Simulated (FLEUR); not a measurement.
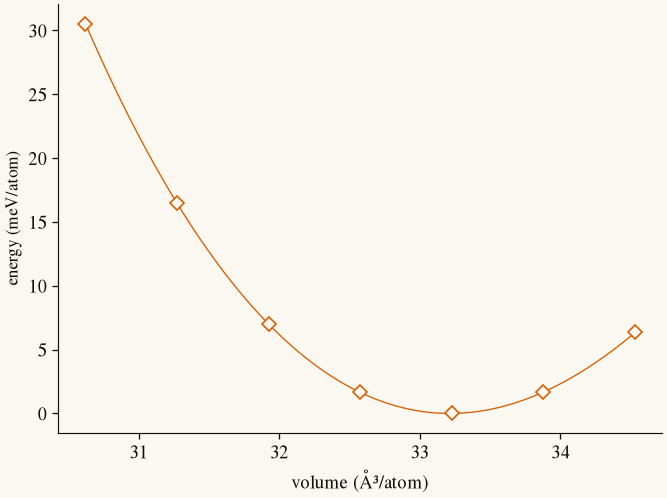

Plotted: energy against volume for BaS, space group Fm-3m (No. 225).

The given structure:
```
Ba S
1.0
     0.00000    3.19375    3.19375
     3.19375    0.00000    3.19375
     3.19375    3.19375    0.00000
Ba S
1 1
Direct
  0.00000 0.00000 0.00000
  0.50000 0.50000 0.50000
```

How it was computed, with FLEUR MaX-R8.1 (later development tree): all-electron LAPW DFT, no spin polarisation; energies at scaled volumes of the given cell, shape and fractions fixed, counted from the fit's minimum, third-order Birch-Murnaghan fit. Level: PBE.

- k mesh: 7×7×7
- occupations: Fermi–Dirac
- smearing width: 0.05 eV
- potentials: all electron
- program settings: basis FLAPW, kmax 3.8 1/bohr

This calculation gives: equilibrium volume 33.21 Å³/atom and bulk modulus 41.7 GPa.

Now the level changes from PBE to SCAN. How do these quantities change?

The equilibrium volume falls from 33.21 to 33.05 Å³/atom (−0.5 %) and the bulk modulus rises from 41.7 to 44.6 GPa (+7.0 %).

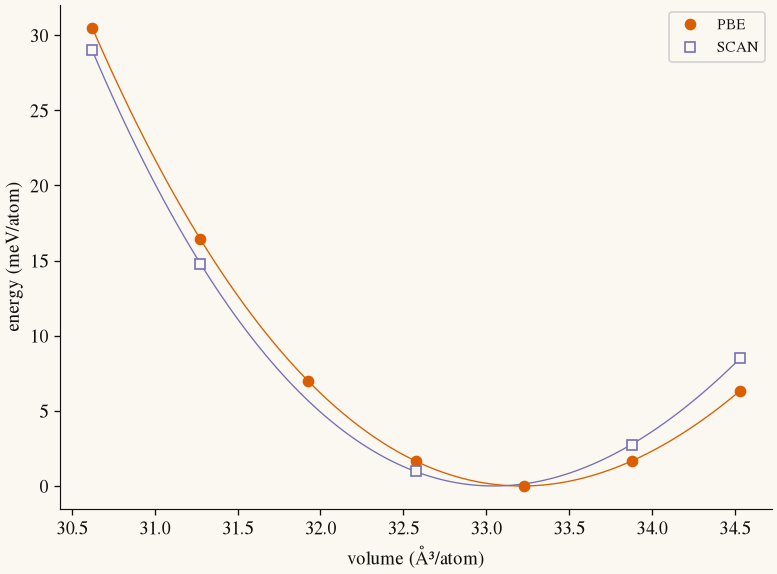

The two results together.

V0 and the bulk modulus come from third-order Birch–Murnaghan fits.
